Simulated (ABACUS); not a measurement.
**Energy of BeSe along an even scaling of the cell**

System: BeSe (F-43m, 2 atoms in the cell).
Method: Kohn-Sham DFT of a periodic cell, PBE, PseudoDojo NC SR 0.4.1 PBE standard, no spin polarisation (ABACUS 3.10.1).

The 7 runs differ only in the geometry, by an even scaling of the cell at fixed fractional positions. The structure derives from an entry of the Crystallography Open Database.

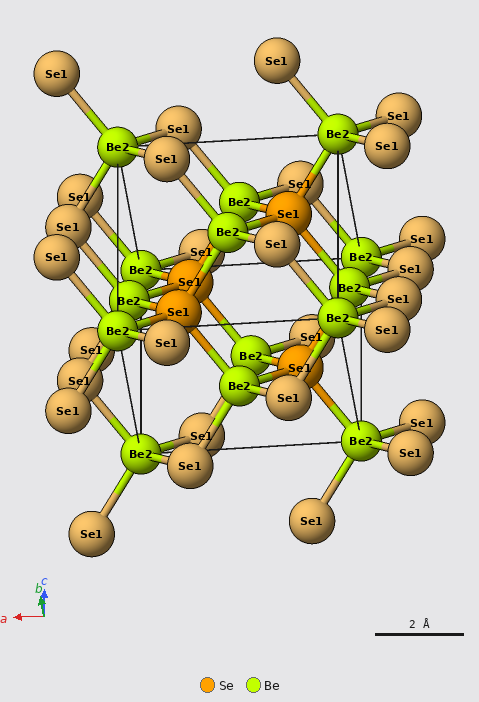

Figure 1. The structure of run 4 (ball-and-stick view of the cell 4 times as large as that of the calculation, set on its symmetry axes, seen at an oblique angle; neighbours outside the cell are drawn fainter; atoms are numbered from 1 in the order of the input).

## The input of run 4
```
INPUT_PARAMETERS
suffix              BeSe
calculation         scf
basis_type          pw
pseudo_dir          ./
symmetry            1
dft_functional      pbe
ecutwfc             89
pseudo_rcut         10
nspin               1
nbands              14
ks_solver           dav
smearing_method     fd
smearing_sigma      0.00367493
scf_thr             1e-08
scf_nmax            100
mixing_type         broyden
mixing_beta         0.7
cal_force           1
cal_stress          1
kpar                4
```

## File STRU of run 4
```
ATOMIC_SPECIES
Se 78.9710 Se.upf
Be 9.0122 Be.upf

LATTICE_CONSTANT
1.8897261246

LATTICE_VECTORS
0.0000000000 2.5350000000 2.5350000000
2.5350000000 0.0000000000 2.5350000000
2.5350000000 2.5350000000 0.0000000000

ATOMIC_POSITIONS
Direct

Se
0.0
1
0.7500000000 0.7500000000 0.7500000000 1 1 1

Be
0.0
1
0.0000000000 0.0000000000 0.0000000000 1 1 1
```

## File KPT of run 4
```
K_POINTS
0
Gamma
9 9 9 0 0 0
```

Command:
```bash
OMP_NUM_THREADS=1 mpirun -np 4 abacus > log
```

Run 6 differs from it as follows:
```diff
-0.0000000000 2.5350000000 2.5350000000
-2.5350000000 0.0000000000 2.5350000000
-2.5350000000 2.5350000000 0.0000000000
+0.0000000000 2.5683590887 2.5683590887
+2.5683590887 0.0000000000 2.5683590887
+2.5683590887 2.5683590887 0.0000000000
```

## Results, with one run withheld

```tsv
run	volume per atom (Å³)	free energy per atom, from the lowest run given (meV)	pressure (GPa)	gap on the mesh (eV)
1	15.313	70.67	12.18	2.47
2	15.639	48.39	9.74	2.52
3	15.965	30.84	7.52	2.57
4	16.290	17.59	5.52	2.62
5	16.616	8.26	3.67	2.66
6	16.942	?	?	?
7	17.268	0.00	0.47	2.74
```

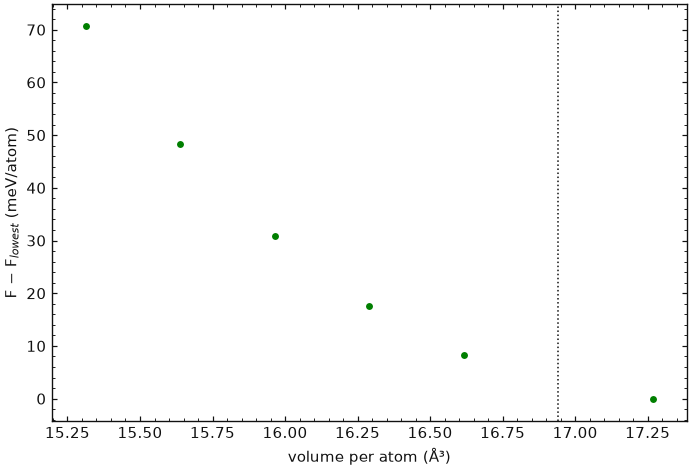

Figure 2. Free energy per atom of the runs given; the dotted line marks run 6.

Estimate the energy of run 6 from the others.

A cubic polynomial in V^(−2/3) (the Birch–Murnaghan form), fitted to the 6 runs given, misses them by at most 0.01 meV per atom. With x = V^(−2/3) − 0.15644 Å⁻², it reads F = 22.352 + 6097.8 x + 4.1067e+05 x² − 3.3231e+05 x³ (meV per atom). At run 6 it gives 2.49 meV per atom, and the run itself gives 2.50. The slope of the fit gives a pressure −dF/dV of 2.00 GPa there, and the run prints 2.00 GPa. The fit has no minimum inside this range. The gap on the mesh goes, without turning, from 2.47 eV in run 1 to 2.74 eV in run 7; run 6 has 2.70 eV. These are gaps of this functional on this mesh, which can miss the band edges; they aren't the measured gap.

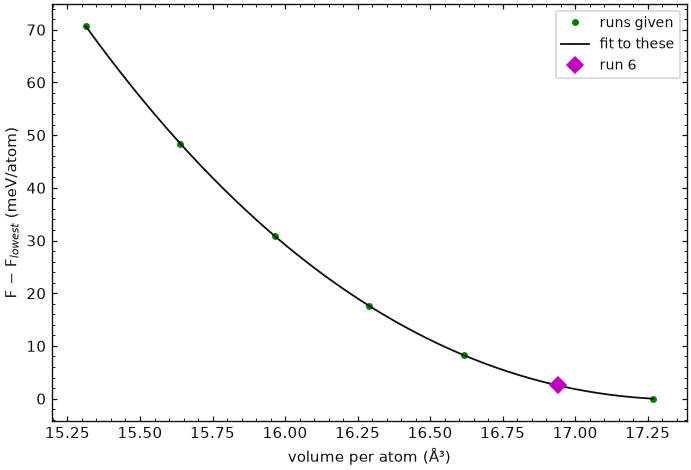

Figure 3. The fit and the withheld run.

## Some lines of the output (run 6)
```
[...]
                          Volume (Bohr^3) = 228.662
                             Volume (A^3) = 33.8842
 E_Fermi        0.5996932639         8.1592454417
 E_Fermi        0.6258913505         8.5156886963
 E_Fermi        0.6368331903         8.6645600632
 E_Fermi        0.6367928547         8.6640112694
 E_Fermi        0.6370032785         8.6668742323
 E_KS(sigma->0) -270.4994466691      -3680.3337805466
 E_Fermi        0.6370841993         8.6679752156
 final etot is -3680.3337805 eV
 EFERMI = 8.6679752156 eV
 TOTAL-PRESSURE: 20.032954 KBAR
 !FINAL_ETOT_IS -3680.3337805466308055 eV
```

Run times: 7 timed runs behind this (PBE equation of state; inputs of 2 atoms) took 2.5 to 3.5 s of wall time each (median 3 s), on 4 MPI ranks of AMD EPYC 9R45 (Zen 5). The hosts were shared, so the times are rough.
